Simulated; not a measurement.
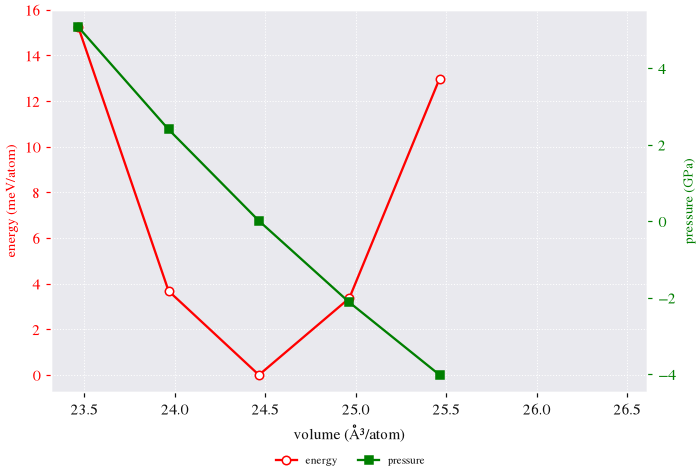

The figure shows the energy and pressure against volume for Te₂Mo, space group P6_3/mmc (No. 194).

Starting cell:
```
CELL_PARAMETERS angstrom
3.51820 0.00000 0.00000
-1.75910 3.04685 0.00000
0.00000 0.00000 13.97360
ATOMIC_POSITIONS crystal
Te 0.66667 0.33333 0.37900
Te 0.33333 0.66667 0.87900
Te 0.66667 0.33333 0.12100
Te 0.33333 0.66667 0.62100
Mo 0.66667 0.33333 0.75000
Mo 0.33333 0.66667 0.25000
```

How it was computed, with an electronic-structure code: plane-wave DFT, no spin polarisation; energies at scaled volumes of the given cell, shape and fractions fixed, counted from the fit's minimum, third-order Birch-Murnaghan fit. Level: LDA.

| setting | value |
| --- | --- |
| k mesh | 9×9×2 |
| occupations | Fermi–Dirac |
| smearing width | 0.05 eV |
| potentials | JTH PAW LDA |
| wave cutoff | 1800 eV |
| density cutoff | 9000 eV |

The points at volume 25.96 Å³/atom and 26.46 Å³/atom are left out of the plot. What values does the calculation give there?

```
volume (Å³/atom)  energy (meV/atom)  pressure (GPa)
           25.96              28.22           -5.72
           26.46              48.43           -7.23
```

Note: the atomic fractions, and in a volume scan the shape, are frozen while scaling, which makes layered, chain and framework solids too stiff.

Time and hardware: the LDA equation of state behind this (6 atoms in its input) took 7.1 min of wall time on 2 threads of Intel Xeon at 2.5 GHz (Skylake/Cascade Lake). The host was shared with other jobs. The program was a development build.
